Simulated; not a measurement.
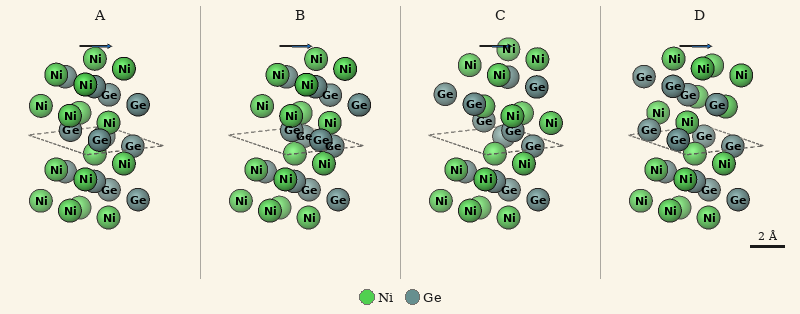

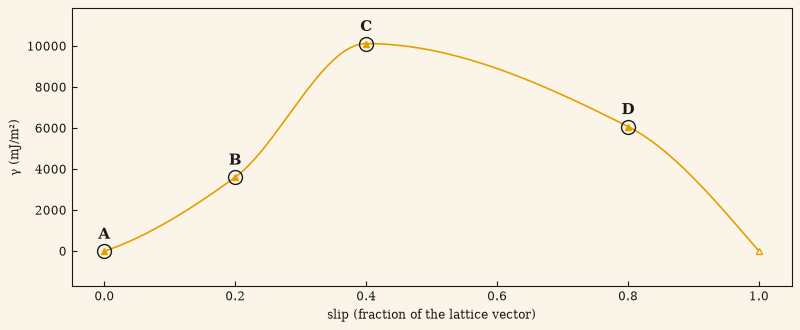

Crystalline NiGe (Pnma): the crystal above a cut along the (0 0 1) plane of the conventional cell (between a plane of Ge below and one of Ge above, 1.02 Å apart) is slid rigidly by fractions of an in-plane lattice vector 6.42 Å long (a generalised stacking fault). One cut stands in each cell, which starts 11.7 Å high; nothing is relaxed, and the dashed outline marks the cut, the arrow on top the direction of slip. The lettered frames are marked on the plot. Hollow markers are points alike by symmetry, not computed again. A spheres-only model of the layers on both sides of the cut, seen from the side, nearly along the cut plane.

Theory: DFT PBE, scalar-relativistic, plane waves, PAW. Set-up: plane-wave cutoff 420 eV; k-point mesh 7 × 11 × 4; occupations gaussian; smearing width 0.15 eV; no spin polarisation. Energies (free energies at the smearing named) are counted from the relaxed crystal.

Describe the profile.

The curve starts and ends at zero, since a full lattice vector restores the crystal. Its highest computed point is 10125 mJ/m² at slip 0.40. The points are too sparse to place its extrema closely. Relaxation across the fault would lower the values.

The computed points:

| slip (fraction of the lattice vector) | γ (mJ/m²) |
| --- | --- |
| 0.00 | 0 |
| 0.20 | 3613 |
| 0.40 | 10125 |
| 0.80 | 6077 |
| 1.00 | 0 |

Points that are alike by symmetry were computed once.

Limits of the set-up: an element that often carries a moment was run without spin polarisation.

Time and hardware: 4 of the runs behind this (PBE single point; inputs of 16 atoms) took 87 s to 3.3 min of wall time each, on 2 threads of Arm Neoverse V1. Launch command: `dft run input.yaml --threads 2 --pin off --max-ram 5120MiB --backend cpu --events-out ev --progress --plain --runs-dir out`. The hosts were shared with other jobs. The program was a development build.
